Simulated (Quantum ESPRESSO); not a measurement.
## Projected density-of-states run of Ni (part 1 of 2)

Ni (Im-3m, 1 atom in the cell), computed with Kohn-Sham DFT of a periodic cell, PBE, DFT+U, SSSP 1.3 efficiency PBE, spin-polarised (Quantum ESPRESSO 7.5).

The structure derives from a Materials Project entry.

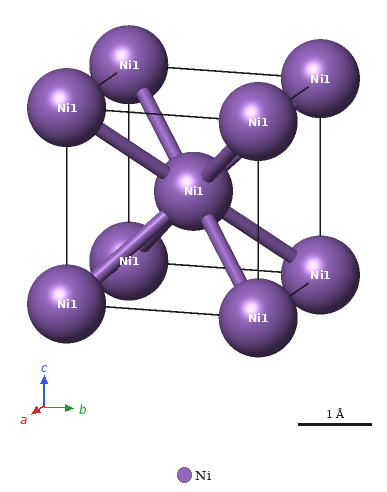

**Figure 1.** The structure (ball-and-stick view of the cell 2 times as large as that of the calculation, set on its symmetry axes, seen slightly off an axis; atoms are numbered from 1 in the order of the input).

**Results in brief**

- outcome: converged
- space group (tolerance 0.01 Å): Im-3m (229)
- electrons treated: 18
- free energy: −4668.8570 eV
- Fermi energy: 18.341 eV
- gap on the k-point mesh: none (metallic)
- net moment of the cell: −0.68 μB
- integrated absolute moment: 0.82 μB
- pressure: 14.77 GPa
- largest force (length of the vector): under 0.001 eV/Å
- hardware: 1 thread of Arm Neoverse V1, 24 GiB of memory available, shared host
- wall time: 4 min
- peak memory: 0.28 GiB

Settings noted for this run: kshift set to [1, 1, 1]. Points of doubt noted for this run: coarse mesh. The cell is under a pressure of 14.8 GPa at this level, so it is not at its volume of zero pressure.

**The input**
```
&CONTROL
  calculation = 'scf'
  prefix = 'pwscf'
  outdir = './tmp'
  pseudo_dir = './pseudo'
  tprnfor = .true.
  tstress = .true.
  disk_io = 'low'
/
&SYSTEM
  ibrav = 0
  nat = 1
  ntyp = 1
  ecutwfc = 55
  ecutrho = 440
  nbnd = 18
  occupations = 'smearing'
  smearing = 'fd'
  degauss = 0.00367493
  nspin = 2
  starting_magnetization(1) = 0
  starting_ns_eigenvalue(1,1,1) = 0.955
  starting_ns_eigenvalue(2,1,1) = 0.715
  starting_ns_eigenvalue(3,1,1) = 0.636
  starting_ns_eigenvalue(4,1,1) = 0.059
  starting_ns_eigenvalue(5,1,1) = 0.799
  starting_ns_eigenvalue(1,2,1) = 0.341
  starting_ns_eigenvalue(2,2,1) = 0.488
  starting_ns_eigenvalue(3,2,1) = 0.884
  starting_ns_eigenvalue(4,2,1) = 0.61
  starting_ns_eigenvalue(5,2,1) = 0.56
  nosym = .true.
/
&ELECTRONS
  conv_thr = 2d-10
  electron_maxstep = 120
  mixing_beta = 0.3
/
ATOMIC_SPECIES
Ni    58.6934 ni_pbe_v1.4.uspp.F.UPF
CELL_PARAMETERS angstrom
  -1.3837154700    1.3837154700    1.3837154700
   1.3837154700   -1.3837154700    1.3837154700
   1.3837154700    1.3837154700   -1.3837154700
ATOMIC_POSITIONS angstrom
Ni     0.0000000000    0.0000000000    0.0000000000
K_POINTS automatic
7 7 7 1 1 1
HUBBARD {atomic}
U Ni-3d 3.5
```

**File nscf.in**
```
&CONTROL
  calculation = 'nscf'
  prefix = 'pwscf'
  outdir = './tmp'
  pseudo_dir = './pseudo'
  disk_io = 'low'
/
&SYSTEM
  ibrav = 0
  nat = 1
  ntyp = 1
  ecutwfc = 55
  ecutrho = 440
  nbnd = 18
  occupations = 'tetrahedra_opt'
  nspin = 2
  starting_magnetization(1) = 0
  starting_ns_eigenvalue(1,1,1) = 0.955
  starting_ns_eigenvalue(2,1,1) = 0.715
  starting_ns_eigenvalue(3,1,1) = 0.636
  starting_ns_eigenvalue(4,1,1) = 0.059
  starting_ns_eigenvalue(5,1,1) = 0.799
  starting_ns_eigenvalue(1,2,1) = 0.341
  starting_ns_eigenvalue(2,2,1) = 0.488
  starting_ns_eigenvalue(3,2,1) = 0.884
  starting_ns_eigenvalue(4,2,1) = 0.61
  starting_ns_eigenvalue(5,2,1) = 0.56
  nosym = .true.
/
&ELECTRONS
  conv_thr = 1d-08
  electron_maxstep = 120
  mixing_beta = 0.3
/
ATOMIC_SPECIES
Ni    58.6934 ni_pbe_v1.4.uspp.F.UPF
CELL_PARAMETERS angstrom
  -1.3837154700    1.3837154700    1.3837154700
   1.3837154700   -1.3837154700    1.3837154700
   1.3837154700    1.3837154700   -1.3837154700
ATOMIC_POSITIONS angstrom
Ni     0.0000000000    0.0000000000    0.0000000000
K_POINTS automatic
11 11 11 0 0 0
HUBBARD {atomic}
U Ni-3d 3.5
```

**File projwfc.in**
```
&PROJWFC
  prefix = 'pwscf'
  outdir = './tmp'
  filpdos = 'p'
  Emin = 3
  Emax = 28
  DeltaE = 0.05
/
```

Launch command:
```bash
OMP_NUM_THREADS=1 pw.x -in pw.in > pw.out
OMP_NUM_THREADS=1 pw.x -in nscf.in > nscf.out
OMP_NUM_THREADS=1 projwfc.x -in projwfc.in > projwfc.out
```

**The program's output**
```
This program is part of the open-source Quantum ESPRESSO suite
     for quantum simulation of materials; please cite
         "P. Giannozzi et al., J. Phys.:Condens. Matter 21 395502 (2009);
         "P. Giannozzi et al., J. Phys.:Condens. Matter 29 465901 (2017);
         "P. Giannozzi et al., J. Chem. Phys. 152 154105 (2020);
          URL
     in publications or presentations arising from this work. More details at

     G-vector sticks info
     --------------------
     sticks:   dense  smooth     PW     G-vecs:    dense   smooth      PW
     Sum         677     341    137                11057     3997    1055

     Using Slab Decomposition

     bravais-lattice index     =            0
     lattice parameter (alat)  =       4.5290  a.u.
     unit-cell volume          =      71.5150 (a.u.)^3
     number of atoms/cell      =            1
     number of atomic types    =            1
     number of electrons       =        18.00
     number of Kohn-Sham states=           18
     kinetic-energy cutoff     =      55.0000  Ry
     charge density cutoff     =     440.0000  Ry
     scf convergence threshold =      2.0E-10
     mixing beta               =       0.3000
     number of iterations used =            8  plain     mixing
     Exchange-correlation=  SLA  PW   PBX  PBC
                           (   1   4   3   4   0   0   0)
     Hubbard projectors: atomic
     Hubbard parameters of DFT+U (Dudarev formulation) in eV:
     U(Ni-3d) =  3.5000

     Internal variables: lda_plus_u =T, lda_plus_u_kind = 0

     Internal variables: orbital_resolved =F, hub_pot_fix =F, apply_U = F

     celldm(1)=   4.529041  celldm(2)=   0.000000  celldm(3)=   0.000000
     celldm(4)=   0.000000  celldm(5)=   0.000000  celldm(6)=   0.000000

     crystal axes: (cart. coord. in units of alat)
               a(1) = (  -0.577350   0.577350   0.577350 )
               a(2) = (   0.577350  -0.577350   0.577350 )
               a(3) = (   0.577350   0.577350  -0.577350 )

     reciprocal axes: (cart. coord. in units 2 pi/alat)
               b(1) = ( -0.000000  0.866025  0.866025 )
               b(2) = (  0.866025 -0.000000  0.866025 )
               b(3) = (  0.866025  0.866025  0.000000 )

     PseudoPot. # 1 for Ni read from file:
     ni_pbe_v1.4.uspp.F.UPF
     Pseudo is Ultrasoft + core correction, Zval = 18.0
     Generated by new atomic code, or converted to UPF format
     Using radial grid of  865 points,  6 beta functions with:
                l(1) =   0
                l(2) =   0
                l(3) =   1
                l(4) =   1
                l(5) =   2
                l(6) =   2
     Q(r) pseudized with 10 coefficients,  rinner =    0.980   0.980   0.980
                                                       0.980   0.980

     atomic species   valence    mass     pseudopotential
     Ni               18.00    58.69340     Ni( 1.00)

     Starting magnetic structure
     atomic species   magnetization
     Ni              0.000

     No symmetry found

   Cartesian axes

     site n.     atom                  positions (alat units)
         1        Ni     tau(   1) = (   0.0000000   0.0000000   0.0000000  )

     number of k points=   172  Fermi-Dirac smearing, width (Ry)=  0.0037

     Number of k-points >= 100: set verbosity='high' to print them.

     Dense  grid:    11057 G-vectors     FFT dimensions: (  32,  32,  32)

     Smooth grid:     3997 G-vectors     FFT dimensions: (  24,  24,  24)

     Check: negative core charge=   -0.000016
     Generating pointlists ...
     new r_m :   0.4125 (alat units)  1.8682 (a.u.) for type    1

     Initial potential from superposition of free atoms

     starting charge      16.0000, renormalised to      18.0000

     STARTING HUBBARD OCCUPATIONS:

     =================== HUBBARD OCCUPATIONS ===================
     ------------------------ ATOM    1 ------------------------
     Tr[ns(  1)] (up, down, total) =   4.00000  4.00000  8.00000
     Atomic magnetic moment for atom   1 =   0.00000
     SPIN  1
     eigenvalues:
       0.800  0.800  0.800  0.800  0.800
     eigenvectors (columns):
       1.000  0.000  0.000  0.000  0.000
       0.000  1.000  0.000  0.000  0.000
       0.000  0.000  1.000  0.000  0.000
       0.000  0.000  0.000  1.000  0.000
       0.000  0.000  0.000  0.000  1.000
     occupation matrix ns (before diag.):
       0.800  0.000  0.000  0.000  0.000
       0.000  0.800  0.000  0.000  0.000
       0.000  0.000  0.800  0.000  0.000
       0.000  0.000  0.000  0.800  0.000
       0.000  0.000  0.000  0.000  0.800
     SPIN  2
     eigenvalues:
       0.800  0.800  0.800  0.800  0.800
     eigenvectors (columns):
       1.000  0.000  0.000  0.000  0.000
       0.000  1.000  0.000  0.000  0.000
       0.000  0.000  1.000  0.000  0.000
       0.000  0.000  0.000  1.000  0.000
       0.000  0.000  0.000  0.000  1.000
     occupation matrix ns (before diag.):
       0.800  0.000  0.000  0.000  0.000
       0.000  0.800  0.000  0.000  0.000
       0.000  0.000  0.800  0.000  0.000
       0.000  0.000  0.000  0.800  0.000
       0.000  0.000  0.000  0.000  0.800

     Number of occupied Hubbard levels =    8.0000

     Atomic wfc used for Hubbard projectors are NOT orthogonalized

     Starting wfcs are   13 randomized atomic wfcs +    5 random wfcs

     Self-consistent Calculation

     iteration #  1     ecut=    55.00 Ry     beta= 0.30
     Davidson diagonalization with overlap
     ethr =  1.00E-02,  avg # of iterations =  5.0

     =================== HUBBARD OCCUPATIONS ===================
     ------------------------ ATOM    1 ------------------------
     Tr[ns(  1)] (up, down, total) =   2.55146  2.55156  5.10302
     Atomic magnetic moment for atom   1 =  -0.00010
     SPIN  1
     eigenvalues:
       0.464  0.464  0.464  0.580  0.580
     eigenvectors (columns):
       0.000 -0.000  0.000  0.812 -0.584
       0.488  0.662 -0.569 -0.000 -0.000
      -0.075  0.681  0.728 -0.000  0.000
      -0.000 -0.000  0.000 -0.584 -0.812
       0.870 -0.313  0.382 -0.000  0.000
     occupation matrix ns (before diag.):
       0.580  0.000 -0.000  0.000 -0.000
       0.000  0.464 -0.000  0.000 -0.000
      -0.000 -0.000  0.464 -0.000  0.000
       0.000  0.000 -0.000  0.580  0.000
      -0.000 -0.000  0.000  0.000  0.464
     SPIN  2
     eigenvalues:
       0.464  0.464  0.464  0.580  0.580
     eigenvectors (columns):
       0.000  0.000  0.000 -0.889 -0.458
       0.800 -0.599  0.049  0.000  0.000
      -0.336 -0.379  0.862  0.000  0.000
      -0.000  0.000  0.000 -0.458  0.889
       0.497  0.706  0.504  0.000  0.000
     occupation matrix ns (before diag.):
       0.580 -0.000 -0.000 -0.000 -0.000
      -0.000  0.464  0.000  0.000 -0.000
      -0.000  0.000  0.464 -0.000  0.000
      -0.000  0.000 -0.000  0.580 -0.000
      -0.000 -0.000  0.000 -0.000  0.464

     Number of occupied Hubbard levels =    5.1030

     WARNING!!! Modifying starting ns matrices according to input values

     =================== HUBBARD OCCUPATIONS ===================
     ------------------------ ATOM    1 ------------------------
     Tr[ns(  1)] (up, down, total) =   3.16400  2.88300  6.04700
     Atomic magnetic moment for atom   1 =   0.28100
     SPIN  1
     eigenvalues:
       0.059  0.636  0.715  0.799  0.955
     eigenvectors (columns):
       0.812  0.000  0.000  0.584  0.000
      -0.000 -0.569 -0.662  0.000  0.488
      -0.000  0.728 -0.681 -0.000 -0.075
      -0.584  0.000  0.000  0.812 -0.000
      -0.000  0.382  0.313 -0.000  0.870
     occupation matrix ns (before diag.):
       0.311  0.000 -0.000  0.351  0.000
       0.000  0.747  0.024 -0.000  0.119
      -0.000  0.024  0.674 -0.000 -0.038
       0.351 -0.000 -0.000  0.547 -0.000
       0.000  0.119 -0.038 -0.000  0.885
     SPIN  2
     eigenvalues:
       0.341  0.488  0.560  0.610  0.884
     eigenvectors (columns):
       0.000 -0.000  0.458  0.889 -0.000
       0.800  0.599 -0.000 -0.000 -0.049
      -0.336  0.379 -0.000 -0.000 -0.862
      -0.000 -0.000 -0.889  0.458 -0.000
       0.497 -0.706 -0.000 -0.000 -0.504
     occupation matrix ns (before diag.):
       0.599 -0.000  0.000  0.020  0.000
      -0.000  0.395  0.056  0.000 -0.049
       0.000  0.056  0.766 -0.000  0.197
       0.020  0.000 -0.000  0.571  0.000
       0.000 -0.049  0.197  0.000  0.552

     Number of occupied Hubbard levels =    6.0470

     total energy              =    -337.52009792 Ry
     estimated scf accuracy    <      28.91659516 Ry

     total magnetization       =    -0.00 Bohr mag/cell
     absolute magnetization    =     0.00 Bohr mag/cell

     iteration #  2     ecut=    55.00 Ry     beta= 0.30
     Davidson diagonalization with overlap
     ethr =  1.00E-02,  avg # of iterations =  2.5

     total energy              =    -342.95999314 Ry
     estimated scf accuracy    <       0.79562954 Ry

     total magnetization       =    -0.44 Bohr mag/cell
     absolute magnetization    =     0.49 Bohr mag/cell

     iteration #  3     ecut=    55.00 Ry     beta= 0.30
     Davidson diagonalization with overlap
     ethr =  4.42E-03,  avg # of iterations =  1.0

     total energy              =    -343.13260837 Ry
     estimated scf accuracy    <       0.09833282 Ry

     total magnetization       =    -0.49 Bohr mag/cell
     absolute magnetization    =     0.54 Bohr mag/cell

     iteration #  4     ecut=    55.00 Ry     beta= 0.30
     Davidson diagonalization with overlap
     ethr =  5.46E-04,  avg # of iterations =  1.2

     total energy              =    -343.13374195 Ry
     estimated scf accuracy    <       0.10865366 Ry

     total magnetization       =    -0.67 Bohr mag/cell
     absolute magnetization    =     0.69 Bohr mag/cell

     iteration #  5     ecut=    55.00 Ry     beta= 0.30
     Davidson diagonalization with overlap
     ethr =  5.46E-04,  avg # of iterations =  1.1

     total energy              =    -343.15373483 Ry
     estimated scf accuracy    <       0.00453529 Ry

     total magnetization       =    -0.68 Bohr mag/cell
     absolute magnetization    =     0.73 Bohr mag/cell

     iteration #  6     ecut=    55.00 Ry     beta= 0.30
     Davidson diagonalization with overlap
     ethr =  2.52E-05,  avg # of iterations =  2.0

     total energy              =    -343.15459824 Ry
     estimated scf accuracy    <       0.00035895 Ry

     total magnetization       =    -0.68 Bohr mag/cell
     absolute magnetization    =     0.79 Bohr mag/cell

     iteration #  7     ecut=    55.00 Ry     beta= 0.30
     Davidson diagonalization with overlap
     ethr =  1.99E-06,  avg # of iterations =  1.9

     total energy              =    -343.15468203 Ry
     estimated scf accuracy    <       0.00012981 Ry

     total magnetization       =    -0.68 Bohr mag/cell
     absolute magnetization    =     0.79 Bohr mag/cell

     iteration #  8     ecut=    55.00 Ry     beta= 0.30
     Davidson diagonalization with overlap
     ethr =  7.21E-07,  avg # of iterations =  1.2

     total energy              =    -343.15472589 Ry
     estimated scf accuracy    <       0.00001174 Ry

     total magnetization       =    -0.68 Bohr mag/cell
     absolute magnetization    =     0.81 Bohr mag/cell

     iteration #  9     ecut=    55.00 Ry     beta= 0.30
     Davidson diagonalization with overlap
     ethr =  6.52E-08,  avg # of iterations =  1.0

     total energy              =    -343.15472872 Ry
     estimated scf accuracy    <       0.00000922 Ry

     total magnetization       =    -0.68 Bohr mag/cell
     absolute magnetization    =     0.81 Bohr mag/cell

     iteration # 10     ecut=    55.00 Ry     beta= 0.30
     Davidson diagonalization with overlap
     ethr =  5.12E-08,  avg # of iterations =  1.0

     total energy              =    -343.15468693 Ry
     estimated scf accuracy    <       0.00000909 Ry
```
